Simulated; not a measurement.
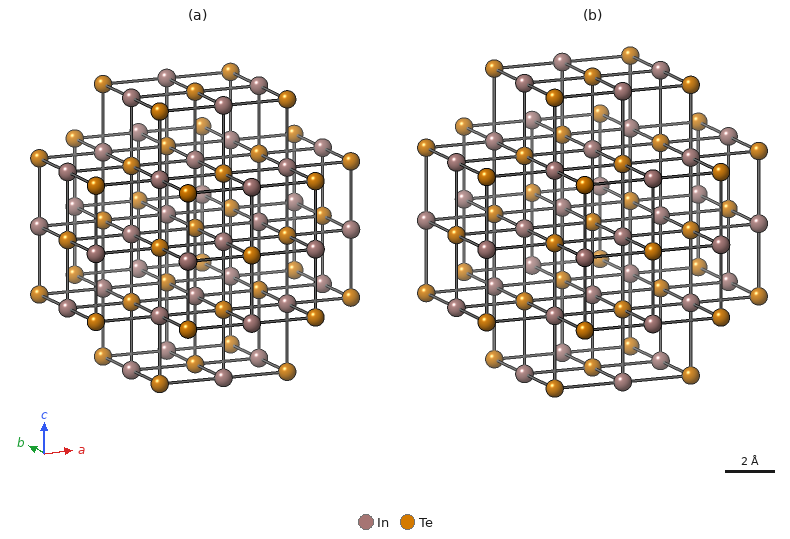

The structure of solid InTe (set up in Fm-3m) (coarse preliminary run) before (left) and after (right) a relaxation, at one scale.

The picture is a ball-and-stick view of the conventional cell (4 times the calculation's cell), seen slightly off an axis. Lengths and directions refer to the drawn axes.

All numbers below come from DFT PBEsol, scalar-relativistic, plane waves, PAW.

The input:
```yaml
crystal:
  lattice:
    - [0.0, -2.885, -2.885]
    - [2.885, 0.0, -2.885]
    - [2.885, -2.885, 0.0]
  atoms:
    - { symbol: In, position: [0.0, 0.0, 0.0] }
    - { symbol: Te, position: [0.5, 0.5, 0.5] }
basis:
  ecutwfc: 420
kpoints:
  mp_grid: { grid: [6, 6, 6] }
hamiltonian:
  xc: pbesol
scf:
  occupations: { method: gaussian, width: 0.1 }
output:
  forces: true
  stress: true
  eigenvalues: true
relax:
  adjacent_minimum: "off"
  f_tol: 0.05
  max_steps: 80
  cell: { stress_tol: 0.5 }
```

Run as
```bash
dft run input.yaml --threads 2 --pin off --max-ram 6144MiB --backend cpu --events-out ev --progress --plain --runs-dir out
```

Q: Describe what moved and what it gained.

A: No atom moves by more than 0.005 Å relative to the cell. The volume changes by +21.5 %, with a = b = c 5.770 → 6.157 Å (+6.7 %). Among the contacts that change: In1–Te2 2.885 → 3.078 Å. The space group stays Fm-3m (No. 225). Over 3 accepted moves (4 points after the start) the energy falls by 0.407 eV per cell of the calculation. All forces vanish by symmetry, so only the cell relaxes. The pressure goes from 15.17 to 0.07 GPa. The SCF was repeated once at an unchanged geometry on a basis and grid sized afresh for the cell, which shifted the energy by 1.9 meV per cell of the calculation at most.

The PBEsol cell relaxation behind this (2 atoms in its input) needed 2.8 s (wall time) on 2 threads (processor not recorded). The program was a development build.
